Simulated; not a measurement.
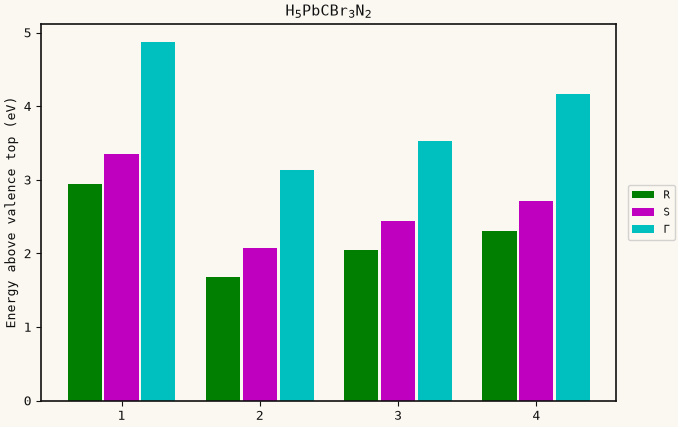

Lowest conduction level at each named k point, counted from the valence-band top at R, by several methods on one cell of H₅PbCBr₃N₂, space group Pmm2 (No. 25), 12 atoms in the cell, relaxed with r2SCAN+rVV10; a = 6.01 Å, b = 6.12 Å, c = 5.90 Å, α = 90.00°, β = 90.00°, γ = 90.00°. All runs are without spin-orbit coupling and carry no moments. In reduced coordinates of the cell that was run, R is (0.5, 0.5, 0.5) and S is (0.5, 0, 0.5).

Which column is which method? They are HSE06, PBE0, r2SCAN and PBE.

Answer. 1 is PBE0; 2 is PBE; 3 is r2SCAN; 4 is HSE06.

| method | program | R (eV) | S (eV) | Γ (eV) |
| --- | --- | --- | --- | --- |
| PBE | unnamed code | 1.68 | 2.07 | 3.13 |
| r2SCAN | unnamed code | 2.05 | 2.44 | 3.53 |
| HSE06 | unnamed code | 2.31 | 2.71 | 4.16 |
| PBE0 | unnamed code | 2.94 | 3.35 | 4.87 |

Does PBE0 shift these levels rigidly from PBE?

Answer. The shifts are +1.26 eV at R, +1.28 eV at S and +1.74 eV at Γ, and at points that aren't plotted +1.32 eV (X), +1.32 eV (Z), +1.28 eV (U), +1.32 eV (Y) and +1.29 eV (T): over the named points that both runs hold, a spread of 0.48 eV on a mean of 1.35 eV, so one shift doesn't describe them.

Settings. PBE: built-in PAW set, 4×4×4 k mesh, 420 eV cutoff, Fermi-Dirac smearing of 0.02 eV. r2SCAN: built-in PAW set, 4×4×4 k mesh, 500 eV cutoff, fixed occupations. HSE06: built-in PAW set, 4×4×4 k mesh, 420 eV cutoff, fixed occupations. PBE0: built-in PAW set, 4×4×4 k mesh, 420 eV cutoff, fixed occupations.

Spin-orbit coupling is left out, which matters for Pb and Br. The cell comes from a database of computed structures, and whether it is the stable form of this composition wasn't checked. r2SCAN, HSE06 and PBE0: the PAW data sets were made with another functional. In reduced coordinates of the cell that was run, X is (0, 0, 0.5), Z is (0, 0.5, 0), U is (0, 0.5, 0.5), Y is (0.5, 0, 0) and T is (0.5, 0.5, 0).

Wall time of the runs with 12 atoms in the input: r2SCAN single point, 27 s; PBE band structure, 38 s; PBE0 single point, 79 s; HSE06 single point, 1.8 min. They ran on one NVIDIA H100 GPU, with 2 threads of AMD EPYC 7R13 (Zen 3). Each time covers all that its run computed. The hosts were shared, and the program was a development build.
